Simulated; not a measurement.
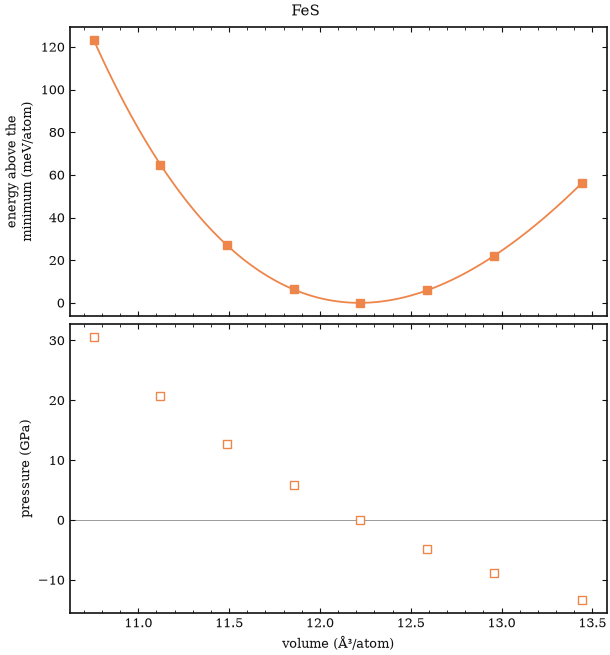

**Figure.** Energy above the minimum and pressure against volume for FeS, space group P6_3/mmc (No. 194).

A third-order Birch–Murnaghan fit gives V0 = 12.22 Å³/atom, B0 = 176 GPa and B′ = 4.8. The energy above the minimum is 123.0 meV/atom at volume 10.756 Å³/atom and 56.3 meV/atom at 13.445 Å³/atom; the lowest computed point is at volume 12.222 Å³/atom (0.0 meV/atom), in a single well. The pressure falls from 30.50 GPa at volume 10.756 Å³/atom to −13.32 GPa at 13.445 Å³/atom, and changes sign near 12.22 Å³/atom. The solid is metallic at every point.

Computed with an electronic-structure code: third-order Birch-Murnaghan fit to density functional energies at scaled volumes of the given relaxed cell, shape and atoms relaxed at each volume (as far as symmetry leaves them free); energies count from the fitted minimum; plane waves with PAW datasets, Γ-centred k mesh. Level: PBE, no spin polarisation.

| setting | value |
| --- | --- |
| wave cutoff | 420 eV |
| k mesh | 15×15×8 |
| occupations | Gaussian |
| smearing width | 0.1 eV |

Cell as given: a = 3.330 Å, b = 3.330 Å, c = 5.090 Å, α = 90.00°, β = 90.00°, γ = 120.00°; 4 atoms.

Caveats: no spin polarisation, a magnetic state may lie lower.

One of the inputs:
```
crystal:
  lattice:
    - [3.3302897353, 0.0, 0.0]
    - [-1.6651448676, 2.8841155127, 0.0]
    - [0.0, 0.0, 5.0900811765]
  atoms:
    - { symbol: Fe, position: [0.0, 0.0, 0.0] }
    - { symbol: Fe, position: [0.0, 0.0, 0.5] }
    - { symbol: S, position: [0.3333333333, 0.6666666667, 0.25] }
    - { symbol: S, position: [0.6666666667, 0.3333333333, 0.75] }
basis:
  ecutwfc: 420
kpoints:
  mp_grid: { grid: [15, 15, 8] }
hamiltonian:
  xc: pbe
scf:
  occupations: { method: gaussian, width: 0.1 }
output:
  forces: true
  stress: true
  eigenvalues: true
  write_density: true
  write_potential: true
  elf: true
  volumetric_format: npy
relax:
  adjacent_minimum: "off"
  f_tol: 0.005
  max_steps: 80
  cell: { stress_tol: 0.05 }
```

Command:
```bash
dft run input.yaml --threads 1 --pin off --max-ram 2560MiB --backend cpu --events-out ev --progress --plain --runs-dir out
```

Wall time of the runs with 4 atoms in the input, where recorded: PBE cell relaxation, 18 s; PBE fixed-volume relaxation (7 runs), 23 to 28 s each. They ran on one thread of Arm Neoverse V2. This isn't a like-for-like benchmark. The hosts were shared with other jobs. The program was a development build.
